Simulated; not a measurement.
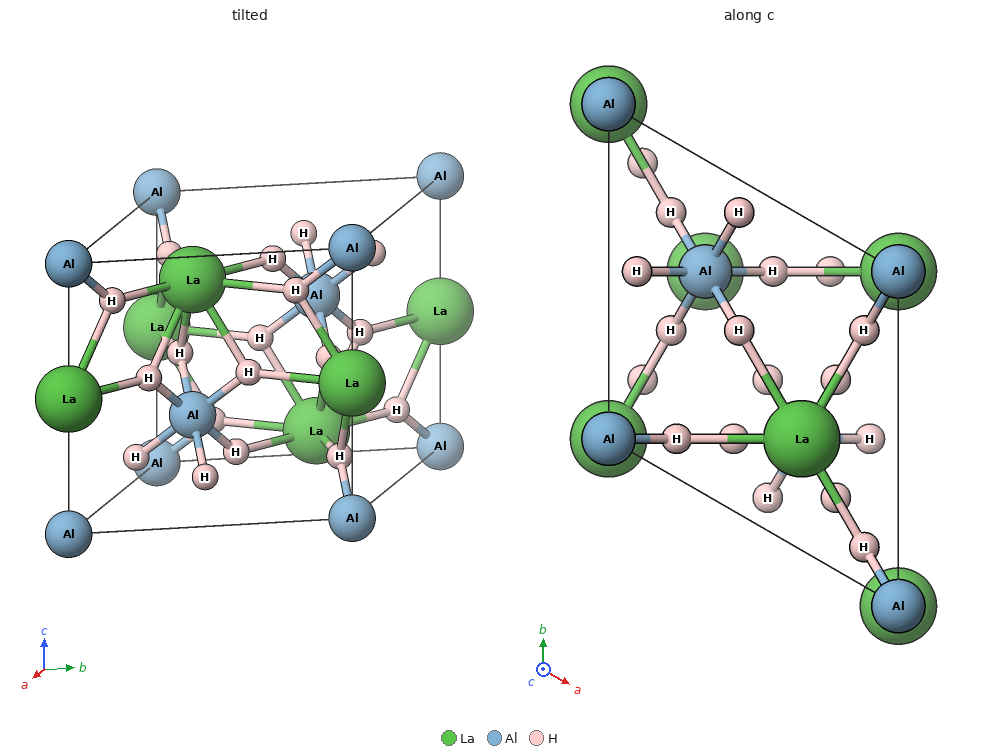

This ball-and-stick model is shown slightly off an axis and along the c axis. One conventional unit cell is outlined, and atoms on its boundary appear in each equivalent place.

LaAlH6, space group R-3m (No. 166), a = 6.523 Å, b = 6.523 Å, c = 6.297 Å, α = 90.00°, β = 90.00°, γ = 120.00°. Starting structure: a structure listed in the Materials Project. Earlier steps of the study, as a rule a relaxation of our own, may have changed the cell and positions, so they can lie some per cent off the listed ones. An electronic-structure calculation with the program was run on it.

This one geometry was computed with an electronic-structure code (DFT, plane waves, PAW) at five levels of theory: HSE06, PBE, r2SCAN, PBE0 and PBE with spin-orbit coupling. It was relaxed beforehand with r2SCAN.

How does the band gap change with the level of theory?

Answer. PBE with spin-orbit coupling: a gap of 2.49 eV, indirect; PBE: a gap of 2.49 eV, indirect; r2SCAN: a gap of 2.95 eV, indirect; HSE06: a gap of 3.36 eV, indirect; PBE0: a gap of 4.07 eV, indirect.

Collect the results in a table.

Answer.
| level | cutoff (eV) | k-mesh of the run's cell | gap (eV) | pressure (GPa) |
| --- | --- | --- | --- | --- |
| HSE06 | 420 | 4×4×4 | 3.36 | -0.4 |
| PBE | 420 | 6×6×6 | 2.49 | 0.7 |
| r2SCAN | 500 | 6×6×6 | 2.95 | 0.0 |
| PBE0 | 420 | 4×4×4 | 4.07 | -0.3 |
| PBE with spin-orbit coupling | 420 | 6×6×6 | 2.49 | 0.7 |

Gaps are taken on the k-mesh or band path of each run.

Run times: 5 timed runs behind this (inputs of 8 atoms) took 0.54 to 14 s of wall time each (median 1.7 s), on 4 threads of AMD EPYC 9R45 (Zen 5). For example: PBE band structure, 0.54 s; r2SCAN single point, 0.96 s; PBE0 single point, 13 s; HSE06 single point, 14 s. The times give a sense of scale, and aren't a controlled comparison. The hosts were shared, and the program was a development build.
